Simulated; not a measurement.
# Na3P: geometry relaxation

The run: geometry relaxation of Na3P (P6₃/mmc, 8 atoms in the cell). Method and program: DFT, PBE, plane waves, PAW, no spin polarisation.

The structure derives from an entry of the Crystallography Open Database. Figures and captions count atoms from 1; the log counts them from 0 in places.

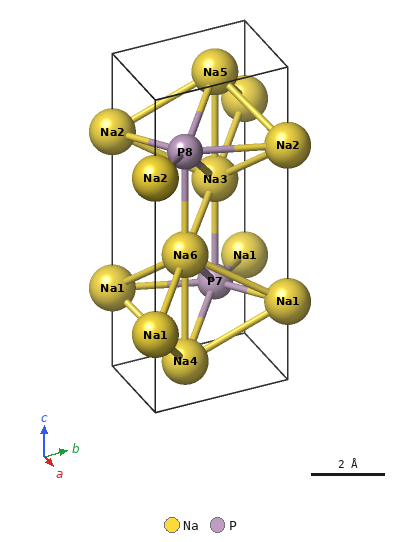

*The starting structure (ball-and-stick view of the cell of the calculation, seen slightly off an axis; atoms are numbered from 1 in the order of the input).*

### Input
```yaml
crystal:
  lattice:
    - [5.0722369087, 0.0, 0.0]
    - [-2.5361184544, 4.392686017, 0.0]
    - [0.0, 0.0, 8.9938620461]
  atoms:
    - { symbol: Na, position: [0.0, 0.0, 0.25] }
    - { symbol: Na, position: [0.0, 0.0, 0.75] }
    - { symbol: Na, position: [0.3333333333, 0.6666666667, 0.5791297176] }
    - { symbol: Na, position: [0.6666666667, 0.3333333333, 0.0791297176] }
    - { symbol: Na, position: [0.3333333333, 0.6666666667, 0.9208702824] }
    - { symbol: Na, position: [0.6666666667, 0.3333333333, 0.4208702824] }
    - { symbol: P, position: [0.3333333333, 0.6666666667, 0.25] }
    - { symbol: P, position: [0.6666666667, 0.3333333333, 0.75] }
basis:
  ecutwfc: 420
kpoints:
  mp_grid: { grid: [3, 3, 2] }
hamiltonian:
  xc: pbe
scf:
  occupations: { method: fixed }
output:
  forces: true
  stress: true
  eigenvalues: true
relax:
  adjacent_minimum: "off"
  f_tol: 0.01
  max_steps: 30
  cell: { stress_tol: 0.1, fix: [volume] }
```

Run on 1 thread of Intel Xeon @ 2.50GHz (Skylake/Cascade Lake), 189 GiB of memory available, shared host.

Launch command:
```bash
dft run input.yaml --threads 1 --pin off --max-ram 2560MiB --backend cpu --events-out ev --progress --plain --runs-dir out
```

### The program's output
```
Engine: dft, x86_64-unknown-linux-gnu
Pseudopotentials: kind: paw
Pseudopotential: Na, paw, valence charge 9, recommended cutoff 420 eV (normal), Na.paw
Pseudopotential: P, paw, valence charge 5, recommended cutoff 420 eV (normal), P.paw
Functional definition: PBE
  parameter kappa = 0.804
  parameter beta = 0.06672455060314922
  exchange = pbe_x(kappa = kappa, mu = beta*pi^2/3)
  correlation = pbe_c(beta = beta)
Crystal: 8 atoms, lattice volume = 200.390 Å³
Basis set: ecut = 420 eV, 3937 PW (Γ), exchange–correlation on 72×72×128 points (8 copies of the dense FFT grid, shifted against one another)
Bands: 40, of which v1, the nominal top of the filled ones, is band 32 counted from 1 (31 counted from 0)
Symmetry: 24 space group operations
Space group: P63/mmc (ITA 194), of the structure as read, at distance tolerance 5.9e-5 Å
k-points: 6 of 18
Non-local potential: Na, projectors of the file, l = 0: 3, l = 1: 2, l = 2: 1
Non-local potential: P, projectors of the file, l = 0: 2, l = 1: 2, l = 2: 2
PAW form: soft (Blöchl's): semilocal exchange-correlation on the pseudo side does not see the compensation charge
PAW one-centre angular grid: Na, 110 points (default); XC on 64 Gauss nodes
PAW one-centre angular grid: P, 110 points (default); XC on 64 Gauss nodes
Initial density: superposition of atomic densities (neutral atoms: chi_scale 0, normalization atom), corrected by the library's trained network
Initial wavefunctions: pseudopotential atomic-orbital guess
Functional: x = pbe(κ = 0.804, μ = 0.2195149727645171), c = pbe(β = 0.06672455060314922)
SCF iter   1: F=—  HF=-10432.520147 eV  |F-HF|=—  |Δ(HF+E_count)|=         —  Δρ=1.56e-3  dr2=1.03e-2  ethr=1.77e-3  ⟨swp⟩=5.2  Hψ=781  notcnv=0  defer=34
preconditioner: auto → Resta (q_TF=auto, 2.256 Å⁻¹)  ε∞=3.6  [insulator: Δε(μ)=0.272 eV  Ē_g=6.546 eV  n_scr=36 (ndim 8)  ℏωp=10.5 eV  f_vac=0.028  ε∞_Penn≈3.6]
SCF iter   2: F=—  HF=-10432.513673 eV  |F-HF|=—  |Δ(HF+E_count)|=   6.47e-3  Δρ=8.04e-4  dr2=2.27e-3  ethr=1.61e-5  ⟨swp⟩=2.8  Hψ=357  notcnv=0  defer=36
SCF iter   3: F=—  HF=-10432.513455 eV  |F-HF|=—  |Δ(HF+E_count)|=   2.19e-4  Δρ=2.68e-4  dr2=2.61e-4  ethr=3.54e-6  ⟨swp⟩=2.0  Hψ=283  notcnv=0  defer=36
SCF iter   4: F=—  HF=-10432.513487 eV  |F-HF|=—  |Δ(HF+E_count)|=   3.27e-5  Δρ=8.02e-5  dr2=3.12e-5  ethr=4.08e-7  ⟨swp⟩=3.0  Hψ=452  notcnv=0  defer=35
SCF iter   5: F=—  HF=-10432.513424 eV  |F-HF|=—  |Δ(HF+E_count)|=   6.28e-5  Δρ=3.53e-5  dr2=4.75e-6  ethr=4.88e-8  ⟨swp⟩=2.5  Hψ=336  notcnv=0  defer=35
SCF iter   6: F=—  HF=-10432.513427 eV  |F-HF|=—  |Δ(HF+E_count)|=   2.95e-6  Δρ=9.60e-6  dr2=1.98e-7  ethr=7.42e-9  ⟨swp⟩=2.5  Hψ=329  notcnv=0  defer=35
SCF iter   7: F=-10432.513427 eV  HF=-10432.513427 eV  |F-HF|=1.50e-8  |Δ(HF+E_count)|=   5.67e-8  Δρ=3.27e-6  dr2=1.07e-8  ethr=1.56e-10  ⟨swp⟩=13.5  Hψ=1282  notcnv=0
SCF 1 converged in 7 iterations: F = -10432.513427 eV  dr2 = 1.07e-8
  greatest PAW one-centre occupation: 0.999 electrons in one spin orbital (limit 2), on the Na atom at site 1 (counted from 0), in its partial waves of l = 0
relax step   1: F+E_penalty+E_count = -10432.51342741 eV  Δ(F+E_penalty+E_count) = +0.000e0 eV  max|allowed force component| = 1.904e-2 eV/Å  Δτ_max = 0.0000 Å  P = -1.292 GPa  Ω = 200.390 Å³  fix = [volume]  reactions: volume -1.292 GPa  (7 SCF iters, dr2 threshold 1.00e-7 eV, accepted)
Initial density: handed on by an earlier stage of this run
Initial wavefunctions: those handed on with the density
iter 1 solved again at ethr=2.11e-8 eV; its pass at ethr=3.10e-3 eV (dr2=1.35e-5 eV) is discarded
SCF iter   1: F=—  HF=-10432.513721 eV  |F-HF|=—  |Δ(HF+E_count)|=         —  Δρ=1.05e-4  dr2=1.41e-5  ethr=2.11e-8  ⟨swp⟩=2.8  Hψ=934  notcnv=0  defer=35
preconditioner: auto → Resta (q_TF=auto, 2.256 Å⁻¹)  ε∞=3.6  [insulator: Δε(μ)=0.235 eV  Ē_g=6.517 eV  n_scr=36 (ndim 8)  ℏωp=10.5 eV  f_vac=0.040  ε∞_Penn≈3.6]
SCF iter   2: F=—  HF=-10432.513621 eV  |F-HF|=—  |Δ(HF+E_count)|=   9.97e-5  Δρ=5.49e-5  dr2=3.93e-6  ethr=2.11e-8  ⟨swp⟩=2.0  Hψ=351  notcnv=0  defer=35
SCF iter   3: F=—  HF=-10432.513620 eV  |F-HF|=—  |Δ(HF+E_count)|=   1.35e-6  Δρ=4.72e-6  dr2=7.02e-8  ethr=6.15e-9  ⟨swp⟩=2.0  Hψ=376  notcnv=0  defer=35
SCF iter   4: F=-10432.513620 eV  HF=-10432.513620 eV  |F-HF|=2.61e-9  |Δ(HF+E_count)|=   7.81e-9  Δρ=1.72e-6  dr2=3.65e-9  ethr=3.54e-11  ⟨swp⟩=9.7  Hψ=1097  notcnv=0
SCF 2 converged in 4 iterations: F = -10432.513620 eV  dr2 = 3.65e-9
relax step   2: F+E_penalty+E_count = -10432.51362007 eV  Δ(F+E_penalty+E_count) = -1.927e-4 eV  max|allowed force component| = 7.704e-3 eV/Å  Δτ_max = 0.0036 Å  P = -1.286 GPa  Ω = 200.390 Å³  fix = [volume]  reactions: volume -1.286 GPa  (4 SCF iters, dr2 threshold 2.27e-8 eV, accepted)
Initial wavefunctions: pseudopotential atomic-orbital guess (no wavefunctions were taken with the density)
iter 1 solved again at ethr=5.35e-8 eV; its pass at ethr=3.10e-3 eV (dr2=3.42e-5 eV) is discarded
SCF iter   1: F=—  HF=-10432.513733 eV  |F-HF|=—  |Δ(HF+E_count)|=         —  Δρ=3.68e-6  dr2=1.22e-8  ethr=5.35e-8  ⟨swp⟩=4.0  Hψ=1543  notcnv=0  defer=36
preconditioner: auto → Resta (q_TF=auto, 2.256 Å⁻¹)  ε∞=3.6  [insulator: Δε(μ)=0.235 eV  Ē_g=6.524 eV  n_scr=36 (ndim 8)  ℏωp=10.5 eV  f_vac=0.040  ε∞_Penn≈3.6]
SCF iter   2: F=—  HF=-10432.513622 eV  |F-HF|=—  |Δ(HF+E_count)|=   1.11e-4  Δρ=1.43e-6  dr2=3.43e-9  ethr=1.91e-11  ⟨swp⟩=3.7  Hψ=531  notcnv=0  defer=35
SCF iter   3: F=—  HF=-10432.513622 eV  |F-HF|=—  |Δ(HF+E_count)|=   1.16e-9  Δρ=8.91e-7  dr2=1.45e-9  ethr=5.36e-12  ⟨swp⟩=2.0  Hψ=270  notcnv=0  defer=35
SCF iter   4: F=-10432.513622 eV  HF=-10432.513622 eV  |F-HF|=7.28e-12  |Δ(HF+E_count)|=   1.33e-9  Δρ=1.48e-7  dr2=7.75e-11  ethr=1.00e-12  ⟨swp⟩=11.7  Hψ=1405  notcnv=0
SCF 3 converged in 4 iterations: F = -10432.513622 eV  dr2 = 7.75e-11
relax step   3: F+E_penalty+E_count = -10432.51362241 eV  Δ(F+E_penalty+E_count) = -2.348e-6 eV  max|allowed force component| = 7.704e-3 eV/Å  Δτ_max = 0.0000 Å  P = -1.286 GPa  Ω = 200.390 Å³  fix = [volume]  reactions: volume -1.286 GPa  stress off target by 1.36e-2 GPa on what of the cell is left free  SCF on the basis re-selected at this cell (its energy is not comparable with the rows above)  (4 SCF iters)
```

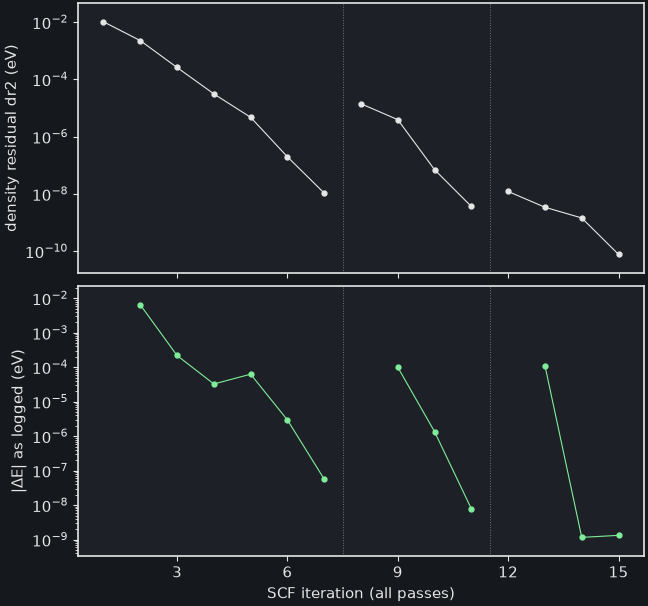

*Convergence of the self-consistent field: density residual dr2 and size of the energy change against the SCF iteration. The dotted lines part the SCF passes of the relaxation: geometry steps, rejected trials and re-solves on a re-selected basis.*

The passes take 7, 4 and 4 iterations.

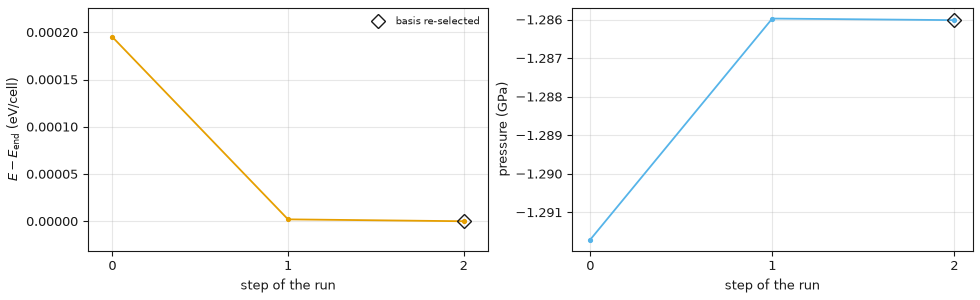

*Progress of the relaxation, step by step (the first geometry is step 0 here and step 1 in the log).*

Over 1 geometry step the energy falls by 0.2 meV per cell of the calculation. Largest force component: 0.019 eV/Å at the start, 0.0077 eV/Å at the end. The pressure goes from −1.29 to −1.29 GPa. No atom moves by more than 0.005 Å relative to the cell. Among the contacts that change: Na3–Na5 3.074 → 3.082 Å. The space group stays P6_3/mmc (No. 194). A last SCF at the same geometry on a re-selected plane-wave basis shifts the energy by next to nothing (0.0 meV per cell of the calculation). (Atoms are counted from 1 in the order of the input.)

```
basis re-selected at this cell: Δ(F+E_penalty+E_count) = -2.348e-6 eV, ΔP = -0.000 GPa vs the last step (what re-selecting the basis moved, of the pressure what is left beyond the Pulay correction that the steps carried, after the strain that the cell walked since its last selection, with what the two solves' SCF thresholds leave and, on support functions, any second-order correction that the steps lacked; it is no measure of the basis error at this ecutwfc). This SCF's stress stands 1.36e-2 GPa from its target on what of the cell is left free (relax.cell.stress_tol is 1.00e-1 GPa) and its largest allowed force component is 7.70e-3 eV/Å (relax.f_tol is 1.00e-2 eV/Å): within both
SCF converged after 4 iterations
Free energy (F): -10432.513622 eV
Harris-Foulkes:  -10432.513622 eV  (|F-HF|=7.28e-12)
Internal energy: -10432.513622 eV  (E = F + TS)
E sigma→0 (E₀):  -10432.513622 eV
Fermi energy:    2.865665 eV
--- Per-component energies (eV) ---
  E_band       = -1338.524859
  E_kinetic    = 860.503036
  E_local      = -8273.569745  (includes V_loc(G=0)·N_el)
  E_nonlocal   = 757.989267
  E_hartree    = 2995.422583
  E_xc         = -355.957721
  E_vxc        = -420.907978  (∫ρ·V_xc dr)
  E_paw        = -2717.092801  (= ΣΔE_a)
  E_vpaw       = -253.384385  (= ΣTr[D̂ρ^β])
  E_aug_tail   = -0.000212  (compensation charges beyond the density's cutoff)
  E_ewald      = -3699.808029
  E_smearing   = -0.000000  (= −TS)
  E_closure    = 0.000000  (closes the sum)
  Σ components = -10432.513622   (vs F -10432.513622, Δ=0.00e0)
--- Forces (eV/Å), atoms counted from 1 ---
  atom   1  Na    -0.00000000    -0.00000000    -0.00000000
  atom   2  Na     0.00000000     0.00000000     0.00000000
  atom   3  Na    -0.00000000    -0.00000000    -0.00770431
  atom   4  Na     0.00000000     0.00000000    -0.00770431
  atom   5  Na    -0.00000000    -0.00000000     0.00770431
  atom   6  Na     0.00000000     0.00000000     0.00770431
  atom   7  P     -0.00000000    -0.00000000    -0.00000000
  atom   8  P      0.00000000     0.00000000     0.00000000
  max |Σ_I F_I| component: 8.96e-18 eV/Å
--- Stress (GPa, compression-positive) ---
       -1.279223      -0.000000       0.000000
       -0.000000      -1.279223      -0.000000
        0.000000      -0.000000      -1.299596
  P = ⅓ Tr σ = -1.2860 GPa (-12.860 kbar)
--- Band table (eV; the first three rows and the last of 6) ---
  k-point 0: bands = ["-49.1242", "-49.1201", "-49.1181", "-49.1140", "-48.7706", "-48.7705", "-21.0734", "-21.0734", "-21.0653", "-21.0653", "-21.0559", "-21.0472", "-21.0376", "-21.0376", "-21.0293", "-21.0293", "-20.9982", "-20.9882", "-20.7580", "-20.7551", "-20.6655", "-20.6655", "-20.6654", "-20.6654", "-5.3748", "-5.1570", "0.7239", "2.6577", "2.7441", "2.7441", "2.8657", "2.8657", "3.1005", "5.0825", "6.7322", "7.3358", "7.3392", "7.3392", "8.0164", "8.0164"]
  k-point 1: bands = ["-49.1228", "-49.1228", "-49.1154", "-49.1154", "-48.7705", "-48.7705", "-21.0698", "-21.0698", "-21.0698", "-21.0698", "-21.0518", "-21.0518", "-21.0330", "-21.0330", "-21.0330", "-21.0330", "-20.9930", "-20.9930", "-20.7565", "-20.7565", "-20.6655", "-20.6655", "-20.6655", "-20.6655", "-5.2697", "-5.2697", "1.3412", "1.3412", "2.8042", "2.8042", "2.8042", "2.8042", "4.5419", "4.5419", "6.7562", "6.7562", "7.4397", "7.4397", "7.4397", "7.4397"]
  k-point 2: bands = ["-49.1229", "-49.1193", "-49.1188", "-49.1153", "-48.7706", "-48.7705", "-21.0774", "-21.0758", "-21.0685", "-21.0640", "-21.0636", "-21.0426", "-21.0406", "-21.0349", "-21.0339", "-21.0264", "-20.9918", "-20.9873", "-20.7567", "-20.7546", "-20.6667", "-20.6661", "-20.6653", "-20.6652", "-5.1701", "-5.0445", "1.1733", "1.3325", "1.5046", "2.4000", "2.5159", "2.6969", "4.8445", "5.2432", "5.6016", "6.9188", "7.2329", "7.2604", "7.8947", "8.6092"]
  k-point 5: bands = ["-49.1211", "-49.1211", "-49.1170", "-49.1170", "-48.7706", "-48.7706", "-21.0765", "-21.0765", "-21.0668", "-21.0668", "-21.0617", "-21.0617", "-21.0335", "-21.0335", "-21.0278", "-21.0278", "-20.9886", "-20.9886", "-20.7552", "-20.7552", "-20.6662", "-20.6662", "-20.6657", "-20.6657", "-5.0223", "-5.0223", "1.2669", "1.2669", "1.5142", "1.5142", "2.4609", "2.4609", "5.4306", "5.4306", "5.6685", "5.6685", "7.5131", "7.5131", "8.5882", "8.5882"]
--- Relaxed structure (2 steps of the walk, 2 accepted, 1 SCFs on fresh bases) ---
  F+E_penalty+E_count = -10432.51362241 eV   max|allowed force component| = 7.704e-3 eV/Å   (the final SCF, on the basis selected at the relaxed cell)
  cell:  # Å, volume = 200.3899 Å³
    - [5.0716521916009265, 2.8864230822034977e-11, -1.3911270595870058e-35]
    - [-2.53582609582546, 4.392179637070994, 9.318784305492574e-37]
    - [-2.466683849279869e-35, -1.2333419246399345e-35, 8.9959359928735]
  atoms:
    - { symbol: Na, position: [-1.8079569259688808e-34, -5.261281877049158e-34, 0.25] }
    - { symbol: Na, position: [1.4282566124709146e-34, 5.261281877051652e-34, 0.7499999999999999] }
    - { symbol: Na, position: [0.33333333333333326, 0.6666666666666666, 0.5787276716953614] }
    - { symbol: Na, position: [0.6666666666666665, 0.33333333333333337, 0.07872767169536149] }
    - { symbol: Na, position: [0.33333333333333326, 0.6666666666666666, 0.9212723283046386] }
    - { symbol: Na, position: [0.6666666666666665, 0.33333333333333337, 0.42127232830463845] }
    - { symbol: P, position: [0.33333333333333326, 0.6666666666666666, 0.25] }
    - { symbol: P, position: [0.6666666666666665, 0.33333333333333337, 0.7499999999999999] }
```

### Trajectory as extended XYZ (Å, eV, eV/Å), 3 frames, from step=1 to step=3
```
8
Lattice="5.0722 0.0000 0.0000 -2.5361 4.3927 0.0000 0.0000 0.0000 8.9939" Properties=species:S:1:pos:R:3:forces:R:3 step=1 energy=-10432.51343 pressure_GPa=-1.29
Na    0.0000    0.0000    2.2485    0.0000   0.0000   0.0000
Na    0.0000    0.0000    6.7454    0.0000   0.0000   0.0000
Na    0.0000    2.9285    5.2086    0.0000   0.0000  -0.0190
Na    2.5361    1.4642    0.7117    0.0000   0.0000  -0.0190
Na    0.0000    2.9285    8.2822    0.0000   0.0000   0.0190
Na    2.5361    1.4642    3.7852    0.0000   0.0000   0.0190
P     0.0000    2.9285    2.2485    0.0000   0.0000   0.0000
P     2.5361    1.4642    6.7454    0.0000   0.0000   0.0000
8
Lattice="5.0717 0.0000 0.0000 -2.5358 4.3922 0.0000 0.0000 0.0000 8.9959" Properties=species:S:1:pos:R:3:forces:R:3 step=2 energy=-10432.51362 pressure_GPa=-1.29
Na    0.0000    0.0000    2.2490    0.0000   0.0000   0.0000
Na    0.0000    0.0000    6.7470    0.0000   0.0000   0.0000
Na    0.0000    2.9281    5.2062    0.0000   0.0000  -0.0077
Na    2.5358    1.4641    0.7082    0.0000   0.0000  -0.0077
Na    0.0000    2.9281    8.2877    0.0000   0.0000   0.0077
Na    2.5358    1.4641    3.7897    0.0000   0.0000   0.0077
P     0.0000    2.9281    2.2490    0.0000   0.0000   0.0000
P     2.5358    1.4641    6.7470    0.0000   0.0000   0.0000
8
Lattice="5.0717 0.0000 0.0000 -2.5358 4.3922 0.0000 0.0000 0.0000 8.9959" Properties=species:S:1:pos:R:3:forces:R:3 step=3 energy=-10432.51362 pressure_GPa=-1.29
Na    0.0000    0.0000    2.2490    0.0000   0.0000   0.0000
Na    0.0000    0.0000    6.7470    0.0000   0.0000   0.0000
Na    0.0000    2.9281    5.2062    0.0000   0.0000  -0.0077
Na    2.5358    1.4641    0.7082    0.0000   0.0000  -0.0077
Na    0.0000    2.9281    8.2877    0.0000   0.0000   0.0077
Na    2.5358    1.4641    3.7897    0.0000   0.0000   0.0077
P     0.0000    2.9281    2.2490    0.0000   0.0000   0.0000
P     2.5358    1.4641    6.7470    0.0000   0.0000   0.0000
```

### Results in brief

- outcome: converged
- space group (tolerance 0.01 Å): P6₃/mmc (194)
- electrons treated: 64
- free energy: −10432.5136 eV
- Fermi energy: 2.866 eV
- gap on the k-point mesh: 0.23 eV
- pressure: −1.29 GPa
- final volume: 200.39 Å³
- largest force (length of the vector) at the end: 0.008 eV/Å
- final cell: a = 5.072 Å, b = 5.072 Å, c = 8.996 Å, α = 90.00°, β = 90.00°, γ = 120.00°
- wall time: 14 s
- peak memory: 0.43 GiB

### Notes

Settings chosen away from the usual ones: volume x 1.06, shape and atoms relaxed. These settings are looser than, or depart from, a standard set-up, so the numbers are not reference values for this system.
